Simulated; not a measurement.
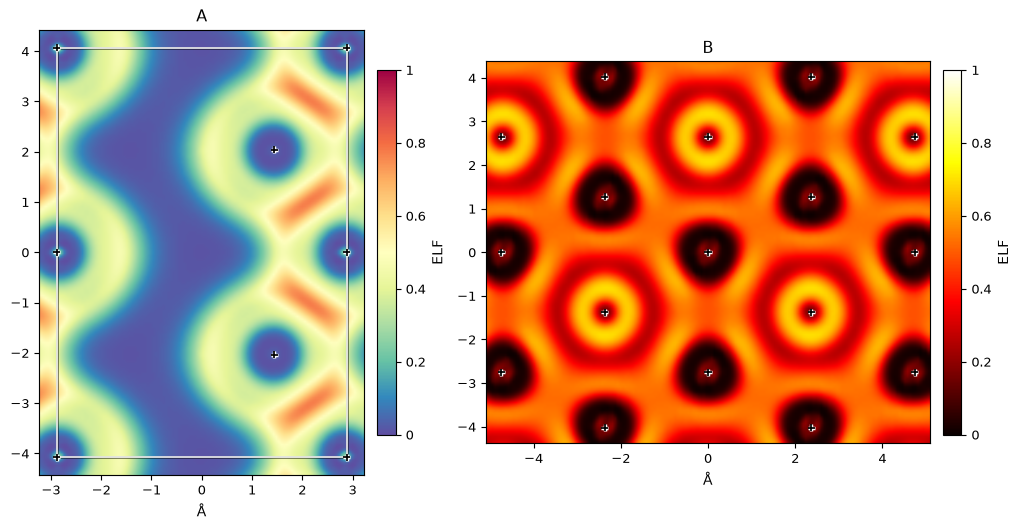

The electron localisation function of 2 systems, each on a plane through atoms (crosses mark nuclei in the plane).

Method: DFT PBE, scalar-relativistic, plane waves, PAW.

System 1: Ge, the (101) plane of the conventional cell. Space group Fd-3m; a cell that goes back to a database of computed crystals (as listed there, or changed since), not necessarily the ambient phase.

```xyz
8
Lattice="5.7596 0.0000 0.0000 0.0000 5.7596 0.0000 0.0000 0.0000 5.7596" Properties=species:S:1:pos:R:3 pbc="T T T"
Ge    0.0000    0.0000    0.0000
Ge    2.8798    2.8798    0.0000
Ge    2.8798    0.0000    2.8798
Ge    0.0000    2.8798    2.8798
Ge    1.4399    1.4399    1.4399
Ge    4.3197    4.3197    1.4399
Ge    4.3197    1.4399    4.3197
Ge    1.4399    4.3197    4.3197
```

System 2: Al2Ru, the (001) plane of the conventional cell. Space group Fddd; a cell that goes back to a database of computed crystals (as listed there, or changed since), not necessarily the ambient phase; computed without spin polarisation.

```
CELL_PARAMETERS angstrom
4.73813 0.00000 0.00000
0.00000 8.05263 0.00000
0.00000 0.00000 8.83541
ATOMIC_POSITIONS crystal
Al 0.25000 0.07901 0.25000
Al 0.75000 0.57901 0.25000
Al 0.75000 0.07901 0.75000
Al 0.25000 0.57901 0.75000
Al 0.25000 0.42099 0.25000
Al 0.75000 0.92099 0.25000
Al 0.75000 0.42099 0.75000
Al 0.25000 0.92099 0.75000
Al 0.00000 0.17099 0.00000
Al 0.50000 0.67099 0.00000
Al 0.50000 0.17099 0.50000
Al 0.00000 0.67099 0.50000
Al 0.50000 0.32901 0.00000
Al 0.00000 0.82901 0.00000
Al 0.00000 0.32901 0.50000
Al 0.50000 0.82901 0.50000
Ru 0.75000 0.25000 0.25000
Ru 0.25000 0.75000 0.25000
Ru 0.25000 0.25000 0.75000
Ru 0.75000 0.75000 0.75000
Ru 0.50000 0.00000 0.00000
Ru 0.00000 0.50000 0.00000
Ru 0.00000 0.00000 0.50000
Ru 0.50000 0.50000 0.50000
```

Match each panel to its system.

Answer. Panel A is system 1, Ge: the plane holds Ge. Ge–Ge (2.49 Å): the ELF peaks at about 0.75 between the atoms. Panel B is system 2, Al2Ru: the plane holds Al and Ru. Al–Ru (2.65 Å): the ELF is about 0.40 at the midpoint.

One of the runs behind this, the PBE cell relaxation (2 atoms in its input), took 7.6 s of wall time on one thread of Intel Xeon 6975P-C (Granite Rapids), with a peak memory of 0.43 GiB. The command was `dft run input.yaml --threads 1 --pin off --max-ram 2560MiB --backend cpu --events-out ev --progress --plain --runs-dir out`. The host was shared with other jobs. The program was a development build.
